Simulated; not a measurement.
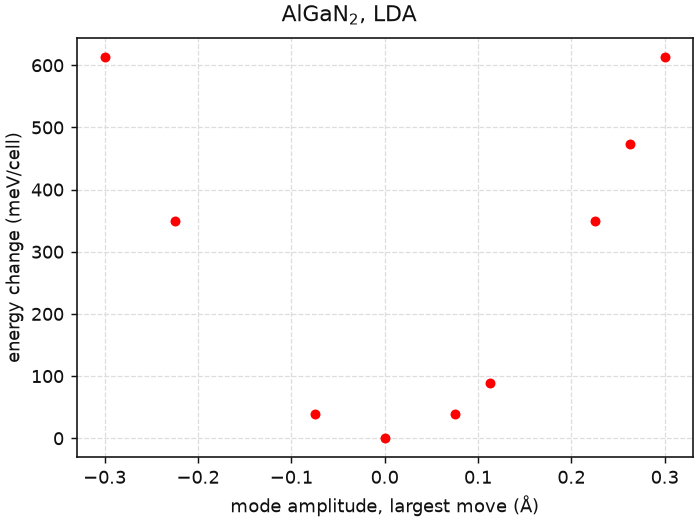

The picture above shows the energy change against mode amplitude for AlGaN₂, space group P-4m2 (No. 115).

Starting cell:
```yaml
crystal:
  lattice:
    - [3.14088, 0.00000, 0.00000]
    - [0.00000, 3.14088, 0.00000]
    - [0.00000, 0.00000, 4.42384]
  atoms:
    - { symbol: Al, position: [0.50000, 0.50000, 0.50000] }
    - { symbol: Ga, position: [0.00000, 0.00000, 0.00000] }
    - { symbol: N, position: [0.50000, 0.00000, 0.73826] }
    - { symbol: N, position: [0.00000, 0.50000, 0.26174] }
```

Displacement pattern for amplitude 1 (x, y, z for each atom, in the order of the cell):
```csv
atom,x,y,z
Al1,0.71,0.71,0.00
Ga2,-0.39,-0.39,0.00
N3,-0.04,0.60,0.00
N4,0.60,-0.04,0.00
```

Method: a normal mode of the cell frozen into a crystal at growing amplitude, by plane-wave density functional theory with PAW datasets, free energies less that of the undisturbed cell; scalar-relativistic. Level: LDA, no spin polarisation.

- wave cutoff: 420 eV
- k mesh: 8×8×6
- occupations: Gaussian
- smearing width: 0.05 eV
- k shift: (0, 0, 0) (mesh steps)
- start: as given

The points at mode amplitude −0.225, −0.075, 0.15 and 0.3 follow from computed ones by symmetry.

The points at mode amplitude −0.1500 Å, 0.0375 Å, 0.1500 Å and 0.1875 Å are left out of the plot. What values does the calculation give there?

```csv
"mode amplitude, largest move (Å)",energy change (meV/cell)
-0.1500,156.4
0.0375,9.8
0.1500,156.4
0.1875,243.4
```

Note: reference crystal is not relaxed.

Time and hardware: 9 of the runs behind this (LDA single point; inputs of 4 atoms) took 3.2 to 15 s of wall time each (median 3.6 s), on 1 to 2 threads of Arm Neoverse V2 or Intel Xeon at 2.5 GHz (Skylake/Cascade Lake). Launch command of the longest: `dft run input.yaml --threads 1 --pin off --max-ram 2560MiB --backend cpu --events-out ev --progress --plain --runs-dir out`. The hosts were shared, so the times are rough. The program was a development build.
